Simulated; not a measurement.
# Geometry relaxation of AlAs

The run: geometry relaxation of AlAs (F-43m, 2 atoms in the cell). Method and program: DFT PBEsol, scalar-relativistic, plane waves, PAW, no spin polarisation.

The structure derives from a Materials Project entry. Figures and captions count atoms from 1; the log counts them from 0 in places.

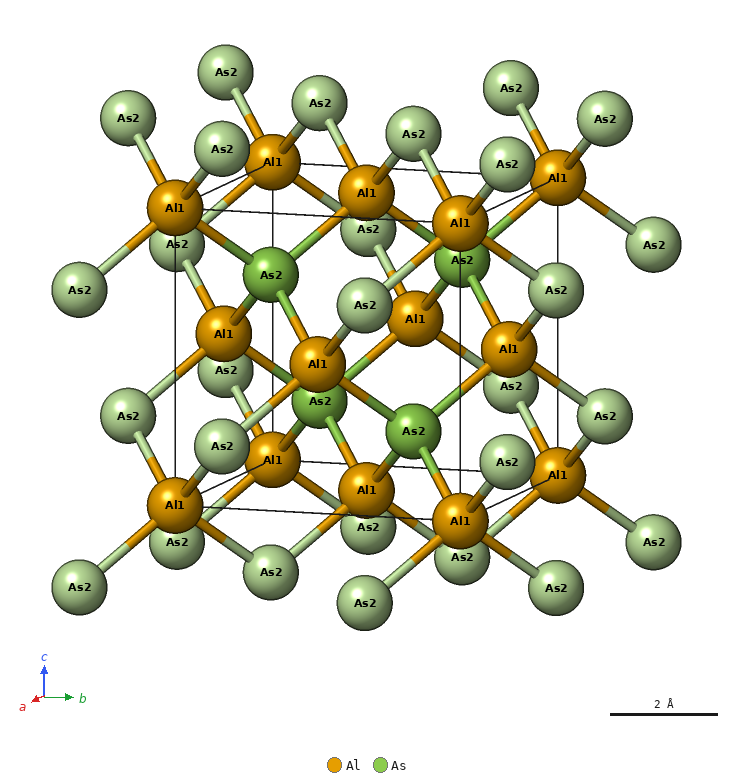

Figure 1. The starting structure (ball-and-stick view of the cell 4 times as large as that of the calculation, set on its symmetry axes, seen slightly off an axis; neighbours outside the cell are drawn fainter; atoms are numbered from 1 in the order of the input). An atom can appear more than once, as a periodic image.

**Results in brief**

- outcome: converged
- space group (tolerance 0.01 Å): F-43m (216)
- electrons treated: 18
- free energy: −5338.4421 eV
- Fermi energy: 6.859 eV
- gap on the k-point mesh: 1.34 eV
- pressure: −0.04 GPa
- final volume: 45.71 Å³
- largest force (length of the vector) at the end: under 0.001 eV/Å
- final cell: a = 4.013 Å, b = 4.013 Å, c = 4.013 Å, α = 60.00°, β = 60.00°, γ = 60.00°
- hardware: 4 threads of Intel Xeon @ 2.50GHz (Skylake/Cascade Lake), 16 GiB of memory available, shared host
- wall time: 1.7 s (CPU time 4.9 s)
- peak memory: 0.38 GiB

**Input**
```yaml
crystal:
  lattice:
    - [0.0, 2.8379008005, 2.8379008005]
    - [2.8379008005, 0.0, 2.8379008005]
    - [2.8379008005, 2.8379008005, 0.0]
  atoms:
    - { symbol: Al, position: [0.0, 0.0, 0.0] }
    - { symbol: As, position: [0.75, 0.75, 0.75] }
basis:
  ecutwfc: 420
kpoints:
  mp_grid: { grid: [8, 8, 8] }
hamiltonian:
  xc: pbesol
scf:
  occupations: { method: gaussian, width: 0.02 }
output:
  forces: true
  stress: true
  eigenvalues: true
  write_density: true
  write_potential: true
  elf: true
  volumetric_format: npy
relax:
  adjacent_minimum: "off"
  f_tol: 0.005
  max_steps: 80
  cell: { stress_tol: 0.05 }
```

Launch command:
```bash
dft run input.yaml --threads 4 --pin off --max-ram 10240MiB --backend cpu --events-out ev --progress --plain --runs-dir out
```

**Output**
```
Engine: dft, x86_64-unknown-linux-gnu
Pseudopotentials: kind: paw
Pseudopotential: Al, paw, valence charge 3, recommended cutoff 420 eV (normal), Al.paw
Pseudopotential: As, paw, valence charge 15, recommended cutoff 420 eV (normal), As.paw
Functional definition: PBEsol
  exchange = pbesol_x
  correlation = pbesol_c
Crystal: 2 atoms, lattice volume = 45.711 Å³
Basis set: ecut = 420 eV, 893 PW (Γ), exchange–correlation on 54×54×54 points (8 copies of the dense FFT grid, shifted against one another)
Bands: 13, of which v1, the nominal top of the filled ones, is band 9 counted from 1 (8 counted from 0)
Symmetry: 24 space group operations
Space group: F-43m (ITA 216), of the structure as read, at distance tolerance 3.6e-5 Å
k-points: 29 of 512 (time reversal used)
Non-local potential: Al, projectors of the file, l = 0: 2, l = 1: 2, l = 2: 1
Non-local potential: As, projectors of the file, l = 0: 2, l = 1: 2, l = 2: 3, l = 3: 1
PAW form: soft (Blöchl's): semilocal exchange-correlation on the pseudo side does not see the compensation charge
PAW frozen core: Al, regenerated for the run's functional, and the local potential with it (the file was generated under x = pbe(κ = 0.804, μ = 0.2195149727645171), c = pbe(β = 0.06672455060314922))
PAW frozen core: As, regenerated for the run's functional, and the local potential with it (the file was generated under x = pbe(κ = 0.804, μ = 0.2195149727645171), c = pbe(β = 0.06672455060314922))
PAW one-centre angular grid: Al, 110 points (default); XC on 64 Gauss nodes
PAW one-centre angular grid: As, 590 points (default); XC on 64 Gauss nodes
Initial density: superposition of atomic densities (neutral atoms: chi_scale 0, normalization atom), corrected by the library's trained network
Initial wavefunctions: pseudopotential atomic-orbital guess
Functional: x = pbesol(κ = 0.804, μ = 0.12345679012345678), c = pbesol(β = 0.046)
SCF iter   1: F=—  HF=-5338.443858 eV  |F-HF|=—  |Δ(HF+E_count)|=         —  Δρ=2.76e-3  dr2=6.09e-3  ethr=1.77e-3  ⟨swp⟩=6.0  Hψ=2335  notcnv=0
preconditioner: auto → none  [insulator: Δε(μ)=1.305 eV  Ē_g=9.815 eV  σ=0.020 eV  W_gap=1.00  n_scr=14 (ndim 8)  ℏωp=15.5 eV  f_vac=0.006  D(μ)=0.00/eV (n_scr^D=0)  ε∞_Penn≈3.5]
SCF iter   2: F=—  HF=-5338.442117 eV  |F-HF|=—  |Δ(HF+E_count)|=   1.74e-3  Δρ=1.09e-3  dr2=5.58e-4  ethr=3.38e-5  ⟨swp⟩=2.5  Hψ=831  notcnv=0
SCF iter   3: F=—  HF=-5338.442119 eV  |F-HF|=—  |Δ(HF+E_count)|=   1.71e-6  Δρ=3.48e-4  dr2=5.26e-5  ethr=3.10e-6  ⟨swp⟩=2.0  Hψ=493  notcnv=0
SCF iter   4: F=—  HF=-5338.442100 eV  |F-HF|=—  |Δ(HF+E_count)|=   1.92e-5  Δρ=8.15e-5  dr2=1.68e-6  ethr=2.92e-7  ⟨swp⟩=2.6  Hψ=582  notcnv=0
SCF iter   5: F=—  HF=-5338.442101 eV  |F-HF|=—  |Δ(HF+E_count)|=   8.14e-7  Δρ=9.75e-6  dr2=2.48e-8  ethr=9.34e-9  ⟨swp⟩=2.0  Hψ=621  notcnv=0
SCF iter   6: F=-5338.442101 eV  HF=-5338.442101 eV  |F-HF|=5.34e-9  |Δ(HF+E_count)|=   7.78e-8  Δρ=3.29e-6  dr2=3.20e-9  ethr=1.38e-10  ⟨swp⟩=7.0  Hψ=2051  notcnv=0
SCF 1 converged in 6 iterations: F = -5338.442101 eV  dr2 = 3.20e-9
  greatest PAW one-centre occupation: 0.999 electrons in one spin orbital (limit 2), on the As atom at site 1 (counted from 0), in its partial waves of l = 2
relax step   1: F+E_penalty+E_count = -5338.44210067 eV  Δ(F+E_penalty+E_count) = +0.000e0 eV  max|allowed force component| = 8.963e-17 eV/Å  Δτ_max = 0.0000 Å  P = -0.043 GPa  Ω = 45.711 Å³  (6 SCF iters, dr2 threshold 1.00e-7 eV, accepted)
Initial density: handed on by an earlier stage of this run
Initial wavefunctions: pseudopotential atomic-orbital guess (no wavefunctions were taken with the density)
iter 1 solved again at ethr=1.37e-7 eV; its pass at ethr=3.10e-3 eV (dr2=2.47e-5 eV) is discarded
SCF iter   1: F=—  HF=-5338.442129 eV  |F-HF|=—  |Δ(HF+E_count)|=         —  Δρ=3.24e-6  dr2=2.80e-9  ethr=1.37e-7  ⟨swp⟩=2.7  Hψ=3254  notcnv=0
eigensolver tolerance schedule: the retry pair's looser diagonalisation over-reported the residual by 8831.19 of it (diagonalisation noise at 0.64 of the residual, at the tolerance the schedule requests for it); recorded, not acted on — ethr = c·dr2/N_el stays at c = 1.0e-1
preconditioner: auto → none  [insulator: Δε(μ)=1.344 eV  Ē_g=9.833 eV  σ=0.020 eV  W_gap=1.00  n_scr=14 (ndim 8)  ℏωp=15.5 eV  f_vac=0.001  D(μ)=0.00/eV (n_scr^D=0)  ε∞_Penn≈3.5]
SCF iter   2: F=—  HF=-5338.442101 eV  |F-HF|=—  |Δ(HF+E_count)|=   2.83e-5  Δρ=1.46e-6  dr2=5.31e-10  ethr=1.56e-11  ⟨swp⟩=2.6  Hψ=678  notcnv=0
SCF iter   3: F=—  HF=-5338.442101 eV  |F-HF|=—  |Δ(HF+E_count)|=  3.84e-10  Δρ=7.02e-7  dr2=1.26e-10  ethr=2.95e-12  ⟨swp⟩=1.7  Hψ=402  notcnv=0
SCF iter   4: F=-5338.442101 eV  HF=-5338.442101 eV  |F-HF|=1.82e-12  |Δ(HF+E_count)|=  1.62e-10  Δρ=3.51e-8  dr2=5.79e-13  ethr=1.00e-12  ⟨swp⟩=4.1  Hψ=1550  notcnv=0
SCF 2 converged in 4 iterations: F = -5338.442101 eV  dr2 = 5.79e-13
relax step   2: F+E_penalty+E_count = -5338.44210068 eV  Δ(F+E_penalty+E_count) = -3.895e-9 eV  max|allowed force component| = 9.772e-17 eV/Å  Δτ_max = 0.0000 Å  P = -0.043 GPa  Ω = 45.711 Å³  stress off target by 4.31e-2 GPa  SCF on the basis re-selected at this cell (its energy is not comparable with the rows above)  (4 SCF iters)
```

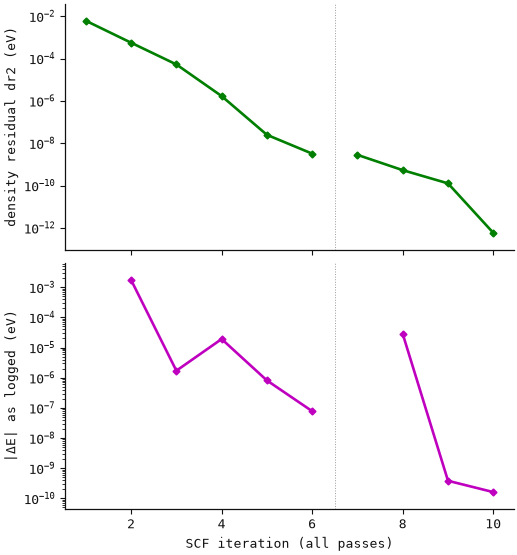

Figure 2. Convergence of the self-consistent field: density residual dr2 and size of the energy change against the SCF iteration. The dotted lines part the SCF passes of the relaxation: geometry steps, rejected trials and re-solves on a re-selected basis. The passes take 6 and 4 iterations.

```
basis re-selected at this cell: Δ(F+E_penalty+E_count) = -3.895e-9 eV, ΔP = +0.000 GPa vs the last step (what re-selecting the basis moved, of the pressure what is left beyond the Pulay correction that the steps carried, after the strain that the cell walked since its last selection, with what the two solves' SCF thresholds leave and, on support functions, any second-order correction that the steps lacked; it is no measure of the basis error at this ecutwfc). This SCF's stress stands 4.31e-2 GPa from its target on what of the cell is left free (relax.cell.stress_tol is 5.00e-2 GPa) and its largest allowed force component is 9.77e-17 eV/Å (relax.f_tol is 5.00e-3 eV/Å): within both
SCF converged after 4 iterations
Free energy (F): -5338.442101 eV
Harris-Foulkes:  -5338.442101 eV  (|F-HF|=1.82e-12)
Internal energy: -5338.442101 eV  (E = F + TS)
E sigma→0 (E₀):  -5338.442101 eV
Fermi energy:    6.858518 eV
--- Per-component energies (eV) ---
  E_band       = -269.914660
  E_kinetic    = 126.514702
  E_local      = -2122.127653  (includes V_loc(G=0)·N_el)
  E_nonlocal   = -657.654326
  E_hartree    = 1132.494825
  E_xc         = -117.920743
  E_vxc        = -108.257169  (∫ρ·V_xc dr)
  E_paw        = -2248.247632  (= ΣΔE_a)
  E_vpaw       = 226.620145  (= ΣTr[D̂ρ^β])
  E_aug_tail   = 0.000005  (compensation charges beyond the density's cutoff)
  E_ewald      = -1452.486845
  E_core_change = 0.985568  (= ΣΔE_core)
  E_smearing   = -0.000000  (= −TS)
  E_closure    = 0.000000  (closes the sum)
  Σ components = -5338.442101   (vs F -5338.442101, Δ=0.00e0)
--- Forces (eV/Å), atoms counted from 1 ---
  atom   1  Al    -0.00000000     0.00000000     0.00000000
  atom   2  As     0.00000000    -0.00000000    -0.00000000
  max |Σ_I F_I| component: 1.75e-16 eV/Å
--- Stress (GPa, compression-positive) ---
       -0.043070       0.000000      -0.000000
        0.000000      -0.043070       0.000000
       -0.000000       0.000000      -0.043070
  P = ⅓ Tr σ = -0.0431 GPa (-0.431 kbar)
--- Band table (eV; the first three rows and the last of 29) ---
  k-point 0: bands = ["-28.2179", "-28.2179", "-28.2179", "-28.2072", "-28.2072", "-5.6568", "6.1865", "6.1865", "6.1865", "8.0871", "10.4469", "10.4469", "10.4469"]
  k-point 1: bands = ["-28.2178", "-28.2177", "-28.2177", "-28.2072", "-28.2072", "-5.5054", "4.7438", "6.0269", "6.0269", "8.8676", "10.7265", "10.7265", "10.8178"]
  k-point 2: bands = ["-28.2177", "-28.2174", "-28.2174", "-28.2071", "-28.2071", "-5.0854", "2.7960", "5.7120", "5.7120", "8.7103", "11.0614", "11.0614", "12.5155"]
  k-point 28: bands = ["-28.2176", "-28.2171", "-28.2160", "-28.2074", "-28.2067", "-3.6829", "1.1289", "3.0104", "3.3644", "10.4194", "11.7685", "11.8089", "12.1613"]
--- Relaxed structure (1 steps of the walk, 1 accepted, 1 SCFs on fresh bases) ---
  F+E_penalty+E_count = -5338.44210068 eV   max|allowed force component| = 9.772e-17 eV/Å   (the final SCF, on the basis selected at the relaxed cell)
  cell:  # Å, volume = 45.7111 Å³
    - [0.0, 2.8379008005, 2.8379008005]
    - [2.8379008005, 0.0, 2.8379008005]
    - [2.8379008005, 2.8379008005, 0.0]
  atoms:
    - { symbol: Al, position: [0.0, 0.0, 0.0] }
    - { symbol: As, position: [0.75, 0.75, 0.75] }
```

**Trajectory as extended XYZ (Å, eV, eV/Å), 2 frames, from step=1 to step=2**
```
2
Lattice="0.0000 2.8379 2.8379 2.8379 0.0000 2.8379 2.8379 2.8379 0.0000" Properties=species:S:1:pos:R:3:forces:R:3 step=1 energy=-5338.44210 pressure_GPa=-0.04
Al    0.0000    0.0000    0.0000    0.0000   0.0000   0.0000
As    4.2569    4.2569    4.2569    0.0000   0.0000   0.0000
2
Lattice="0.0000 2.8379 2.8379 2.8379 0.0000 2.8379 2.8379 2.8379 0.0000" Properties=species:S:1:pos:R:3:forces:R:3 step=2 energy=-5338.44210 pressure_GPa=-0.04
Al    0.0000    0.0000    0.0000    0.0000   0.0000   0.0000
As    4.2569    4.2569    4.2569    0.0000   0.0000   0.0000
```

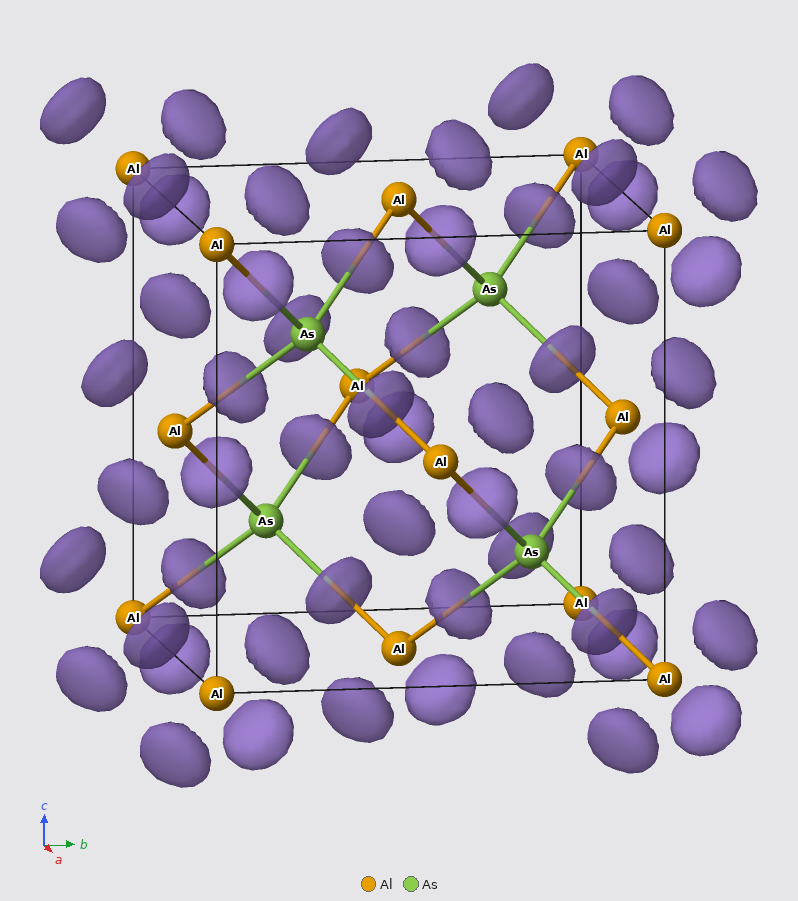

Figure 3. Isosurface of the electron localisation function at 0.85 (purple), seen slightly off an axis. Core shells and regions of very low density are left out. Sticks mark near contacts. The outline is the cell set on symmetry axes. The ELF exceeds this value in 16 regions between bonded Al–As atoms (shared pairs), counted in one cell of 8 atoms. Profiles from the grid: Al–As (2.46 Å): the ELF peaks at about 0.90 between the atoms, which marks localised, shared-pair bonding. The plotted fields are those of the smooth pseudo-waves, so they aren't physical inside the PAW spheres.

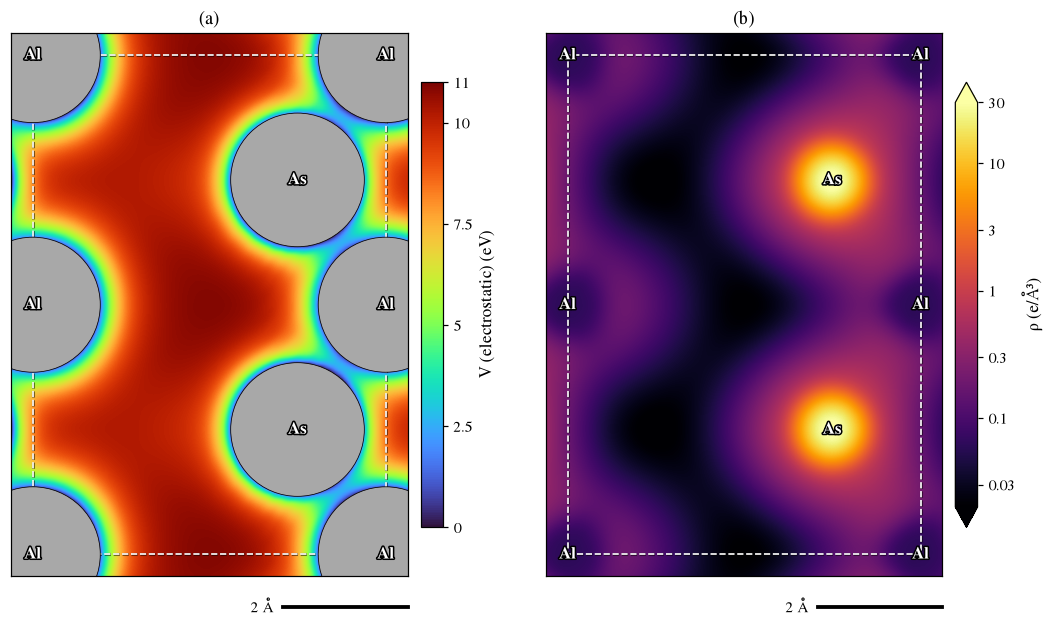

Figure 4. (a) electrostatic potential energy of an electron; (b) valence charge density (pseudo) on the (110) plane of the conventional cell. Grey discs, where drawn, cover atomic cores. The section cuts through Al and As sites. Al–As (2.46 Å): ρ is about 0.47 e/Å³ halfway. Away from the nuclei the density in this plane falls to 0.02 e/Å³ at its lowest. Outside the cores the potential energy rises away from the atoms and is highest about 2.4 Å from the nearest atoms; outside the discs it spans about 11 eV, and its zero is arbitrary.

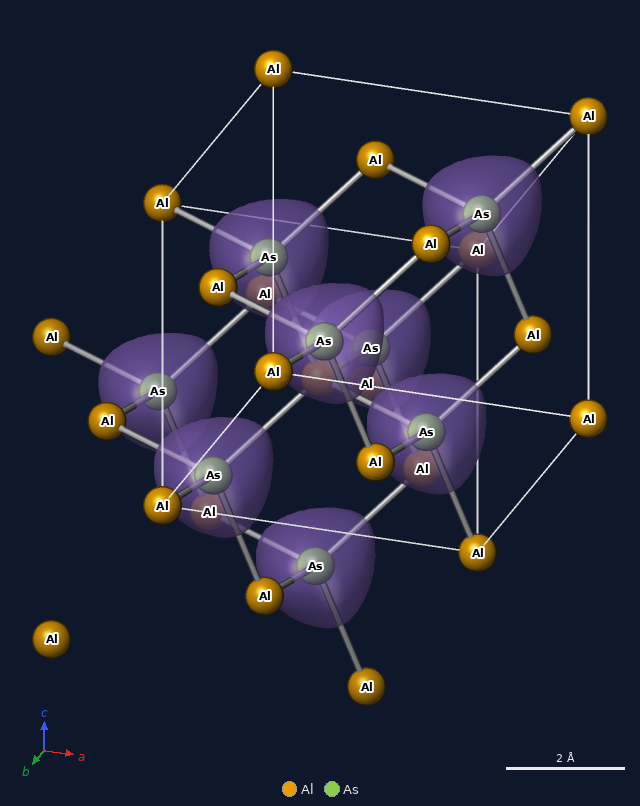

Figure 5. Isosurface of the valence pseudo-density at 0.5 e/Å³ (purple), seen at an oblique angle. Sticks mark near contacts. The outline is the cell set on symmetry axes. At this value the density breaks into separate islands; it holds about 70 % of the electrons treated as valence. It is pinched off along the Al–As (2.46 Å) contacts. On the grid the lowest density along these lines, outside the cores, is 0.36 e/Å³ (Al–As, 2.46 Å).
